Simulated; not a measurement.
# Two runs on MoTe2

System: MoTe2 (P6₃/mmc, 6 atoms in the cell).
Method of run 1: DFT, PBEsol, all-electron LAPW, Ueff = 2 eV on Mo d, no spin polarisation.

The structure derives from an entry of the Crystallography Open Database. Text and figures count atoms from 1; the logs count them from 0 in places.

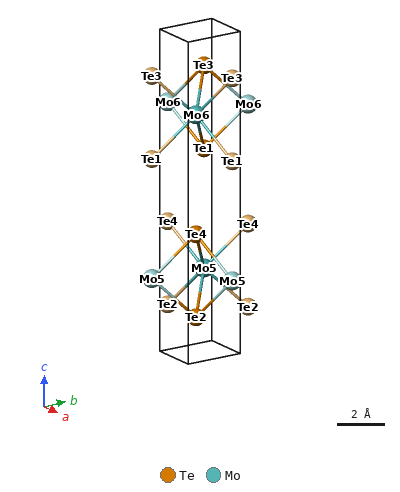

**Figure 1.** The structure (ball-and-stick view of the cell of the calculation, seen slightly off an axis; neighbours outside the cell are drawn fainter; atoms are numbered from 1 in the order of the input). Near neighbours in the crystal (not all of them lie inside the picture): Te has 3 Mo at 2.71 Å; Mo has 6 Te at 2.71 Å.

The input, run 1:
```yaml
crystal:
  lattice:
    - [3.49405969487, 0.0, 0.0]
    - [-1.74702984743, 3.0259444581, 0.0]
    - [0.0, 0.0, 13.99937619371]
  atoms:
    - { symbol: Te, position: [0.333333333333, 0.666666666667, 0.621040315265] }
    - { symbol: Te, position: [0.666666666667, 0.333333333333, 0.121040315265] }
    - { symbol: Te, position: [0.333333333333, 0.666666666667, 0.878959684735] }
    - { symbol: Te, position: [0.666666666667, 0.333333333333, 0.378959684735] }
    - { symbol: Mo, position: [0.333333333333, 0.666666666667, 0.25] }
    - { symbol: Mo, position: [0.666666666667, 0.333333333333, 0.75] }
kpoints:
  mp_grid: { grid: [6, 6, 2] }
scf:
  occupations: { method: fixed }
hamiltonian:
  xc: pbesol
  pseudopotentials: { kind: all_electron, lapw: { basis_error: 0.001 } }
  hubbard: { sites: [{ species: Mo, l: d, u_eff: 2.0 }], double_counting: fll }
output:
  forces: true
  stress: true
  eigenvalues: true
  eigenstates:
    nscf_kmesh: { grid: [10, 10, 2] }
    de_dk: true
    e_range: [-9, 10.76921396488]
  optics:
    e_range: [0, 25]
    de: 0.2
    sigma: 0.1
    bands: { spectra_wanted_up_to: 25 }
    nscf_kmesh: { grid: [10, 10, 2] }
checkpoint:
  write: ck
  write_wavefunctions: false
```

Command:
```bash
dft run input.yaml --threads 2 --pin off --max-ram 6144MiB --backend cpu --events-out ev --progress --plain --runs-dir out
```

Hardware: 2 threads of Intel Xeon (Granite Rapids), 16 GiB of memory available, shared host.

Output, shortened to warnings, some set-up lines, iterations and results (run 1):
```
Basis set: ecut = 262.90993803697194 eV, 1441 PW (Γ), exchange–correlation at level 2
Symmetry: 24 space group operations
k-points: 14 of 72
Initial density: superposition of atomic densities (chi_scale 0.1, normalization cell, long waves of neutral atoms under a Hubbard term (reshape's long-wave potential 0.03 eV rms, cloud 2.92 Å wide))
[...]
SCF iter   1: F=—  HF=-959460.462350 eV  |F-HF|=—  |Δ(HF+E_count)|=         —  Δρ=3.32e-2  dr2=1.94e0  ethr=1.24e-3  ⟨swp⟩=2.0  Hψ=8434  notcnv=0
SCF iter   2: F=—  HF=-959460.028130 eV  |F-HF|=—  |Δ(HF+E_count)|=   4.34e-1  Δρ=2.66e-2  dr2=5.85e0  ethr=1.24e-3  ⟨swp⟩=2.9  Hψ=4146  notcnv=0
SCF iter   3: F=—  HF=-959459.349625 eV  |F-HF|=—  |Δ(HF+E_count)|=   6.79e-1  Δρ=1.30e-2  dr2=5.25e-1  ethr=1.24e-3  ⟨swp⟩=2.8  Hψ=3977  notcnv=0
SCF iter   4: F=—  HF=-959459.199211 eV  |F-HF|=—  |Δ(HF+E_count)|=   1.50e-1  Δρ=2.97e-3  dr2=1.91e-2  ethr=1.22e-5  ⟨swp⟩=2.0  Hψ=6991  notcnv=0
SCF iter   5: F=—  HF=-959459.200546 eV  |F-HF|=—  |Δ(HF+E_count)|=         —  Δρ=2.03e-3  dr2=1.73e-2  ethr=1.22e-5  ⟨swp⟩=2.9  Hψ=4134  notcnv=0
[... 6 lines ...]
SCF iter  12: F=—  HF=-959459.198712 eV  |F-HF|=—  |Δ(HF+E_count)|=  8.15e-10  Δρ=1.11e-6  dr2=6.81e-9  ethr=2.40e-11 (applied; sched 9.40e-12)  ⟨swp⟩=3.1  Hψ=4154  notcnv=0
SCF iter  13: F=—  HF=-959459.198712 eV  |F-HF|=—  |Δ(HF+E_count)|=   1.75e-9  Δρ=3.88e-7  dr2=8.06e-10  ethr=2.34e-11 (applied; sched 4.36e-12)  ⟨swp⟩=2.0  Hψ=4090  notcnv=0
SCF iter  14: F=—  HF=-959459.198712 eV  |F-HF|=—  |Δ(HF+E_count)|=   1.40e-9  Δρ=1.45e-7  dr2=1.12e-10  ethr=2.34e-11 (applied; sched 1.00e-12)  ⟨swp⟩=2.0  Hψ=4090  notcnv=0
SCF iter  15: F=-959459.198712 eV  HF=-959459.198712 eV  |F-HF|=1.16e-9  |Δ(HF+E_count)|=   1.86e-9  Δρ=2.62e-8  dr2=2.47e-12  ethr=2.34e-11 (applied; sched 1.00e-12)  …
SCF 1 converged in 15 iterations: F = -959459.198712 eV  dr2 = 2.47e-12
NSCF: frozen V_eff on 28 k-points
NSCF: frozen V_eff on 1 k-points
NSCF: frozen V_eff on 1 k-points
NSCF: frozen V_eff on 28 k-points
SCF converged after 15 iterations
Free energy (F): -959459.198712 eV
Harris-Foulkes:  -959459.198712 eV  (|F-HF|=1.16e-9)
Internal energy: -959459.198712 eV  (E = F + TS)
E sigma→0 (E₀):  -959459.198712 eV
Fermi energy:    14.769016 eV
--- Per-component energies (eV) ---
  E_band       = -12711.431267
  E_kinetic    = 1008843.578289
  E_xc         = -25474.723569
  E_hubbard    = 4.936874  (on-site DFT+U / exact-exchange correction)
  E_vhub       = -1.204640  (the Hubbard potential's part of the band-sum identity)
  E_electrostatic = -1942832.990306  (all electrons and nuclei)
  E_smearing   = -0.000000  (= −TS)
  E_closure    = 0.000000  (closes the sum)
  E_atoms      = -959424.837554  (free atoms, spherical and without spin; not in F)
  Σ components = -959459.198712   (vs F -959459.198712, Δ=0.00e0)
  Basis errors (estimates in eV, not in F): energy 4.0e-4 per atom: plane waves 3.6e-4 (2.0e-4 summed), levels above the bands 0.0e0, relativity 6.1e-9, radial functions 4.2e-5, core shells 3.1e-7; eigenvalues (radial functions only) 1.1e-6; not estimated: angular momenta, meshes, grids; target …
--- Forces (eV/Å), atoms counted from 1 ---
  atom   1  Te    -0.00000000     0.00000000     0.03534118
  atom   2  Te     0.00000000    -0.00000000     0.03534118
  atom   3  Te    -0.00000000     0.00000000    -0.03534118
  atom   4  Te     0.00000000    -0.00000000    -0.03534118
  atom   5  Mo    -0.00000000     0.00000000    -0.00000000
  atom   6  Mo     0.00000000    -0.00000000     0.00000000
  max |Σ_I F_I| component: 2.31e-17 eV/Å
--- Stress (GPa, compression-positive) ---
       -0.217342      -0.000000      -0.000000
       -0.000000      -0.217342       0.000000
       -0.000000      -0.000000      -0.324306
  P = ⅓ Tr σ = -0.2530 GPa (-2.530 kbar)
Occupation matrices written to [file]
```

The input of run 2 differs as follows (lines with − go, lines with + come):
```diff
-  hubbard: { sites: [{ species: Mo, l: d, u_eff: 2.0 }], double_counting: fll }
```

What does this change do to the results?

The total energies belong to different models, so their difference says nothing on which is more stable or more accurate. The pressure goes from −0.25 to 0.01 GPa. The largest force goes from 0.035 to 0.001 eV/Å.

Output, shortened to warnings, some set-up lines, iterations and results (run 2):
```
Basis set: ecut = 262.90993803697194 eV, 1441 PW (Γ), exchange–correlation at level 2
Symmetry: 24 space group operations
k-points: 14 of 72
Initial density: superposition of atomic densities (chi_scale 0.1, normalization cell, long waves kept (reshape's long-wave potential 0.03 eV rms))
[...]
SCF iter   1: F=—  HF=-959465.462355 eV  |F-HF|=—  |Δ(HF+E_count)|=         —  Δρ=3.32e-2  dr2=1.94e0  ethr=1.24e-3  ⟨swp⟩=2.0  Hψ=8434  notcnv=0
SCF iter   2: F=—  HF=-959464.992578 eV  |F-HF|=—  |Δ(HF+E_count)|=   4.70e-1  Δρ=2.63e-2  dr2=5.73e0  ethr=1.24e-3  ⟨swp⟩=2.9  Hψ=4146  notcnv=0
SCF iter   3: F=—  HF=-959464.301935 eV  |F-HF|=—  |Δ(HF+E_count)|=   6.91e-1  Δρ=1.33e-2  dr2=4.77e-1  ethr=1.24e-3  ⟨swp⟩=2.8  Hψ=3975  notcnv=0
SCF iter   4: F=—  HF=-959464.140656 eV  |F-HF|=—  |Δ(HF+E_count)|=   1.61e-1  Δρ=3.42e-3  dr2=2.51e-2  ethr=1.61e-5  ⟨swp⟩=2.0  Hψ=7037  notcnv=0
SCF iter   5: F=—  HF=-959464.139889 eV  |F-HF|=—  |Δ(HF+E_count)|=         —  Δρ=1.86e-3  dr2=1.36e-2  ethr=1.61e-5  ⟨swp⟩=2.9  Hψ=4129  notcnv=0
[... 6 lines ...]
SCF iter  12: F=—  HF=-959464.138672 eV  |F-HF|=—  |Δ(HF+E_count)|=   1.54e-8  Δρ=4.08e-6  dr2=8.82e-8  ethr=1.28e-10  ⟨swp⟩=2.5  Hψ=4101  notcnv=0
SCF iter  13: F=—  HF=-959464.138672 eV  |F-HF|=—  |Δ(HF+E_count)|=   1.63e-8  Δρ=5.08e-7  dr2=7.56e-10  ethr=5.66e-11  ⟨swp⟩=3.0  Hψ=4121  notcnv=0
SCF iter  14: F=—  HF=-959464.138672 eV  |F-HF|=—  |Δ(HF+E_count)|=   1.40e-9  Δρ=1.66e-7  dr2=8.20e-11  ethr=2.35e-11 (applied; sched 1.00e-12)  ⟨swp⟩=2.0  Hψ=4090  notcnv=0
SCF iter  15: F=-959464.138672 eV  HF=-959464.138672 eV  |F-HF|=4.66e-10  |Δ(HF+E_count)|=  2.33e-10  Δρ=4.34e-8  dr2=4.50e-12  ethr=2.35e-11 (applied; sched 1.00e-12)  …
SCF 1 converged in 15 iterations: F = -959464.138672 eV  dr2 = 4.50e-12
NSCF: frozen V_eff on 28 k-points
NSCF: frozen V_eff on 1 k-points
NSCF: frozen V_eff on 1 k-points
NSCF: frozen V_eff on 28 k-points
SCF converged after 15 iterations
Free energy (F): -959464.138672 eV
Harris-Foulkes:  -959464.138672 eV  (|F-HF|=4.66e-10)
Internal energy: -959464.138672 eV  (E = F + TS)
E sigma→0 (E₀):  -959464.138672 eV
Fermi energy:    14.829890 eV
--- Per-component energies (eV) ---
  E_band       = -12713.541882
  E_kinetic    = 1008843.987690
  E_xc         = -25474.636132
  E_electrostatic = -1942833.490230  (all electrons and nuclei)
  E_smearing   = -0.000000  (= −TS)
  E_closure    = 0.000000  (closes the sum)
  E_atoms      = -959424.837554  (free atoms, spherical and without spin; not in F)
  Σ components = -959464.138672   (vs F -959464.138672, Δ=0.00e0)
  Basis errors (estimates in eV, not in F): energy 4.0e-4 per atom: plane waves 3.6e-4 (2.0e-4 summed), levels above the bands 0.0e0, relativity 6.0e-9, radial functions 4.1e-5, core shells 3.1e-7; eigenvalues (radial functions only) 1.1e-6; not estimated: angular momenta, meshes, grids; target …
--- Forces (eV/Å), atoms counted from 1 ---
  atom   1  Te    -0.00000000     0.00000000    -0.00137215
  atom   2  Te     0.00000000     0.00000000    -0.00137215
  atom   3  Te    -0.00000000     0.00000000     0.00137215
  atom   4  Te     0.00000000     0.00000000     0.00137215
  atom   5  Mo    -0.00000000     0.00000000    -0.00000000
  atom   6  Mo     0.00000000    -0.00000000     0.00000000
  max |Σ_I F_I| component: 1.39e-17 eV/Å
--- Stress (GPa, compression-positive) ---
        0.019341      -0.000000      -0.000000
       -0.000000       0.019341      -0.000000
       -0.000000      -0.000000      -0.002966
  P = ⅓ Tr σ = 0.0119 GPa (0.119 kbar)
```

The two runs side by side:

| quantity | run 1 | run 2 |
| --- | --- | --- |
| outcome | converged | converged |
| free energy per atom (eV) | −159909.8665 | −159910.6898 |
| gap on the mesh (eV) | 0.86 | 0.84 |
| pressure (GPa) | −0.25 | 0.01 |
| largest force (eV/Å) | 0.035 | 0.001 |
| irreducible k-points | 14 | 14 |
| plane waves at Γ | 1441 | 1441 |
| wall time (shared host) | 93 s | 86 s |
